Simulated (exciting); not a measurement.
MgO

```
Mg O
1.0
     2.93802    0.00000    0.00000
    -1.46901    2.54440    0.00000
     0.00000    0.00000    2.67968
Mg O
1 1
Direct
  0.00000 0.00000 0.00000
  0.33333 0.66667 0.50000
```

Space group P-6m2; a cell that goes back to a database of computed crystals (as listed there, or changed since), not necessarily the ambient phase.

All numbers below come from exciting, Kohn-Sham DFT of a periodic cell, LDA, all-electron LAPW+lo, shipped species files.

**What can the converged electron density and electron localisation function tell about the bonding?**

Mg–O (2.16 Å): ρ at the midpoint is about 0.31 e/Å³; the ELF peaks at about 0.85 in the valence shell of O, 0.6 Å from its nucleus, and is about 0.35 at the midpoint (a closed-shell, largely ionic contact).

**Does the calculation give a band gap?**

It is gapped, with a Kohn–Sham gap of 3.0 eV at the computed k-points, an upper bound to the gap of this method.

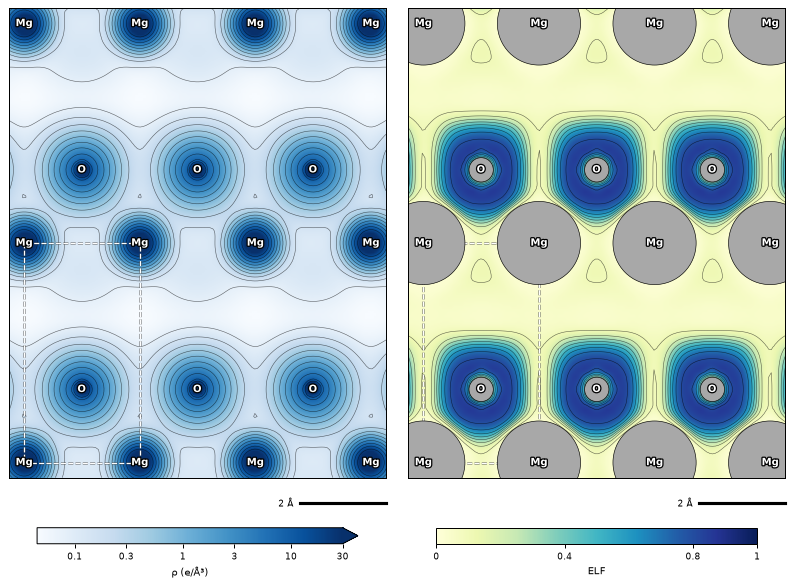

Computed electron density and electron localisation function on the (110) plane of the conventional cell, in this order. Grey discs cover the atomic cores in the ELF map. 

The calculation treats all electrons.

Timing: a run of the LDA single point behind this (2 atoms in its input) took 4.5 min on one thread of Arm Neoverse V2. Command: `OMP_NUM_THREADS=1 exciting_smp`. The host was shared with other jobs, which can slow a run.
